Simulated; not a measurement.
System: BaTiO₃, space group Amm2 (No. 38).

Starting cell:
```
Ba Ti O
1.0
     3.97169    0.00000    0.00000
     0.00000    2.89101    2.91649
     0.00000   -2.89101    2.91649
Ba Ti O
1 1 3
Cartesian
  0.0000 0.0000 0.0679
  1.9858 0.0000 3.0790
  0.0000 0.0000 2.8417
  1.9858 -1.3966 4.2859
  1.9858 1.3966 4.2859
```

Method: harmonic phonon frequencies at the zone centre with atoms at rest in the given cell, without the long-range term of polar modes, the three translations left out, imaginary frequencies are negative; plane waves with PAW datasets, Γ-centred k mesh. Level: PBE, no spin polarisation.

wave cutoff 420 eV; k mesh 8×8×8; occupations fixed; pressure 0 GPa; phonon method linear response.

What does the calculation give for the zone-centre optical phonon frequencies (the three acoustic modes are left out)?

One mode is imaginary, the softest at 51.0i cm⁻¹, so the structure is dynamically unstable. The highest mode lies at 551.5 cm⁻¹ (without the field of polar modes). The optical modes lie at 51.0i, 147.8, 153.2, 157.4, 263.9, 286.6, 291.9, 307.4, 337.8, 451.1, 473.9, 551.5 cm⁻¹.

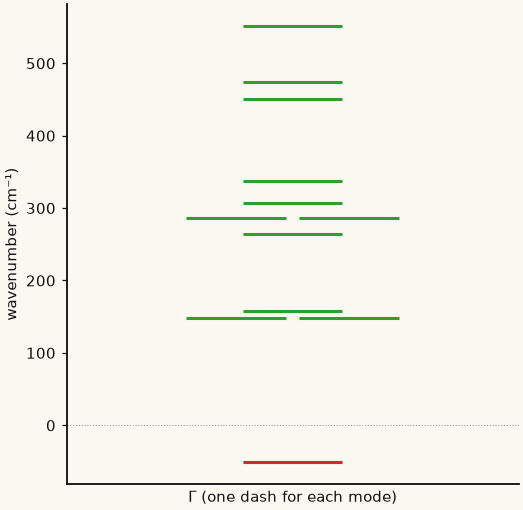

Imaginary frequencies are drawn as negative.

Run time: the PBE phonon run behind this needed 4.1 min of wall time on 4 threads of Arm Neoverse V1, with a peak memory of 2.3 GiB. Launch command: `dft run input.yaml --threads 4 --pin off --max-ram 12288MiB --backend cpu --events-out ev --progress --plain --runs-dir out`. The host was shared with other jobs. The program was a development build.
